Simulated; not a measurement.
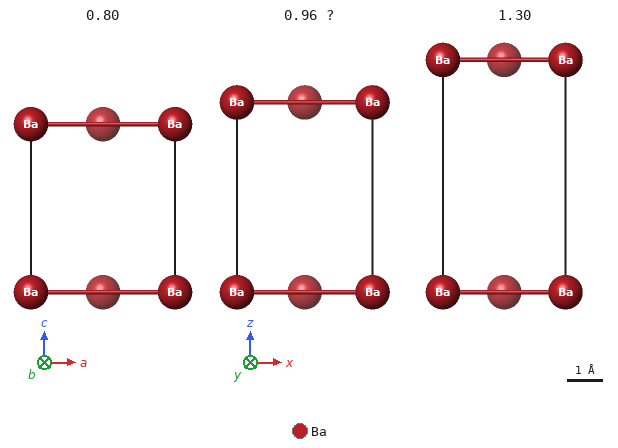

A scan of solid Ba (Cmmm): the ratio of the cell's length along z to its lengths across, counted as 1 for the reference, is changed at fixed volume (a c/a path), with the atoms kept at their fractional coordinates. x, y and z are the Cartesian axes of the input. Style: ball-and-stick. Shown: the conventional cell (2 times the calculation's cell), along the b axis. Lengths and directions refer to the drawn axes.

Computed with an electronic-structure code, DFT PBEsol, scalar-relativistic, plane waves, PAW. (plane-wave cutoff 420 eV; k-point mesh 16 × 16 × 10; occupations gaussian; smearing width 0.15 eV; no spin polarisation). Energies (free energies at the smearing named) are counted from the cell as listed in its source, which wasn't relaxed.

| axial ratio over its reference value | energy change (meV/atom) |
| --- | --- |
| 0.80 | −200 |
| 0.85 | −159 |
| 0.92 | −90 |
| 0.96 | ? |
| 1.00 | 0 |
| 1.05 | 60 |
| 1.10 | 123 |
| 1.20 | 249 |
| 1.30 | 370 |

### Estimate the missing energy from the other rows, and compare with the calculation.

A straight line between the two neighbours gives −45 meV/atom. A cubic through the four nearest rows (0.85, 0.92, 1.00, 1.05) gives, with Lagrange weights, (−0.0686)(−159) + (0.5440)(−90) + (0.6600)(0) + (−0.1354)(60) = −46 meV/atom. The calculation gives −46 meV/atom, so the cubic is right to the digits shown and the straight line 1 meV/atom too high.

The whole profile:

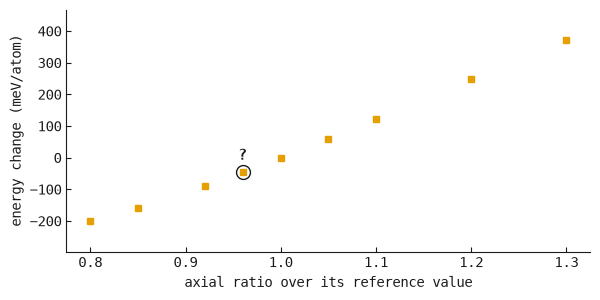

Time and hardware: 9 of the runs behind this (PBEsol single point) took 22 to 24 s of wall time each (median 23 s), on one thread of Arm Neoverse V1. Launch command: `dft run input.yaml --threads 1 --pin off --max-ram 2560MiB --backend cpu --events-out ev --progress --plain --runs-dir out`. The hosts were shared, so the times are rough. The program was a development build.
